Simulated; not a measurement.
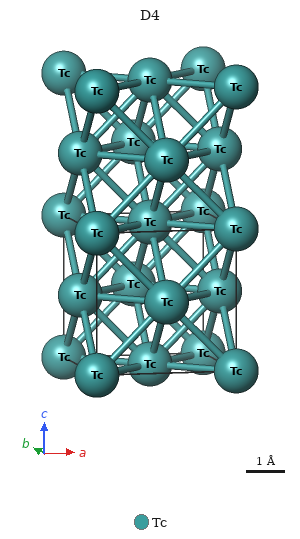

Crystalline Tc (set up in Fm-3m), relaxed (cell and atoms) with several dispersion corrections. The picture shows the result with D4. Style: ball-and-stick. Shown: the conventional cell (4 times the calculation's cell), repeated 1 × 1 × 2 with one cell outlined, slightly off an axis. Lengths and directions refer to the drawn axes.

Computed with an electronic-structure code: r2SCAN, built-in PAW. (plane-wave cutoff 500 eV; k-point mesh 12 × 12 × 12; occupations fermi-dirac; smearing width 0.05 eV; no spin polarisation; cell and atoms relaxed; force threshold 0.01 eV/Å)

| dispersion correction | volume (Å³/atom) | a (Å) |
| --- | --- | --- |
| D4 | 14.194 | 3.843 |
| rVV10 | 14.178 | 3.842 |
| D3(BJ)-ATM | 14.198 | 3.844 |
| D3(BJ) | ? | ? |
| none | 14.279 | 3.851 |

Question: Fill in the missing row.

Answer: With D3(BJ) the volume is the smallest of the series, below rVV10 (14.178). The calculation gives 14.127 Å³/atom (a = 3.837 Å). In order of volume: D3(BJ) < rVV10 < D4 ≈ D3(BJ)-ATM < none; the spread is 1.1 %.

Whether another phase lies lower wasn't checked.

Timing: 5 timed runs behind this needed 5.8 to 7.5 s of wall time each (median 6.4 s), on 2 threads of Arm Neoverse V2. Of these: r2SCAN+D3(BJ) cell relaxation, 5.8 s; r2SCAN cell relaxation, 6 s; r2SCAN+D4 cell relaxation, 6.7 s. Each time covers all that its run computed. The hosts were shared with other jobs. The program was a development build.
